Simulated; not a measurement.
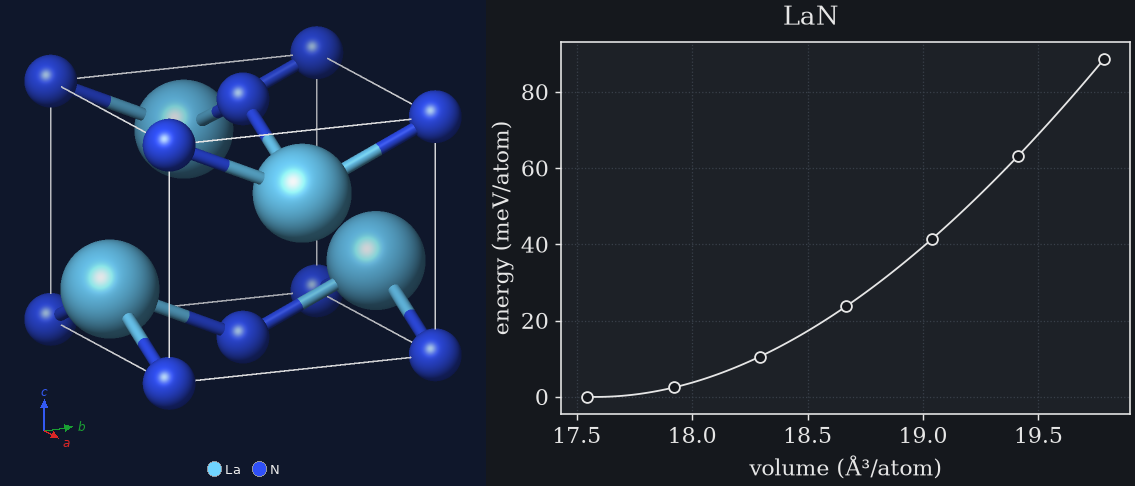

The figure shows the energy against volume for LaN, space group P4/nmm (No. 129). The conventional cell is drawn beside the plot.

Structure:
```
CELL_PARAMETERS angstrom
4.45848 0.00000 0.00000
0.00000 4.45848 0.00000
0.00000 0.00000 3.75611
ATOMIC_POSITIONS crystal
La 0.00000 0.50000 0.73851
La 0.50000 0.00000 0.26149
N 0.00000 0.00000 0.00000
N 0.50000 0.50000 0.00000
```

Computed with an electronic-structure code: plane-wave DFT, no spin polarisation; energies at scaled volumes of the given cell, shape and fractions fixed, counted from the fit's minimum, third-order Birch-Murnaghan fit. Level: LDA.

| setting | value |
| --- | --- |
| k mesh | 6×6×7 |
| occupations | Fermi–Dirac |
| smearing width | 0.05 eV |
| potentials | built-in PAW |
| wave cutoff | 420 eV |
| density cutoff | 1680 eV |

This calculation gives: equilibrium volume 17.58 Å³/atom and bulk modulus 126 GPa.

Now the level changes from LDA to PBEsol. Predict the effect.

The equilibrium volume rises from 17.58 to 17.97 Å³/atom (+2.2 %) and the bulk modulus falls from 126 to 118 GPa (−6.3 %).

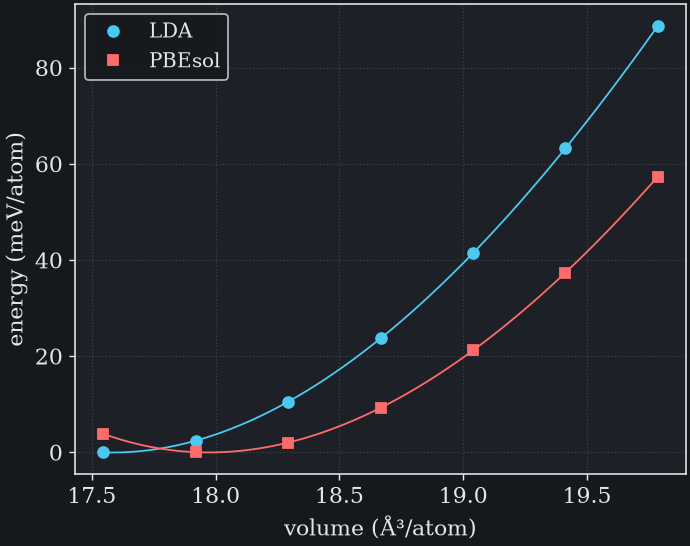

The two results together.

For LDA, limits of the calculation: the fit and the printed pressures may not fully agree, or the minimum may lie near the end of the range; the atomic fractions, and in a volume scan the shape, are frozen while scaling, which makes layered, chain and framework solids too stiff.

For PBEsol, limits of the calculation: the atomic fractions, and in a volume scan the shape, are frozen while scaling, which makes layered, chain and framework solids too stiff.

V0 and the bulk modulus come from third-order Birch–Murnaghan fits.

Wall time of the runs with 4 atoms in the input: LDA single point (7 runs), 3.2 to 6.5 s each; PBEsol single point (7 runs), 4.2 to 6 s each; PBEsol equation of state, 36 s; LDA equation of state, 38 s. They ran on one thread of Intel Xeon at 2.3 GHz. This isn't a like-for-like benchmark. The hosts were shared, so the times are rough. The program was a development build.
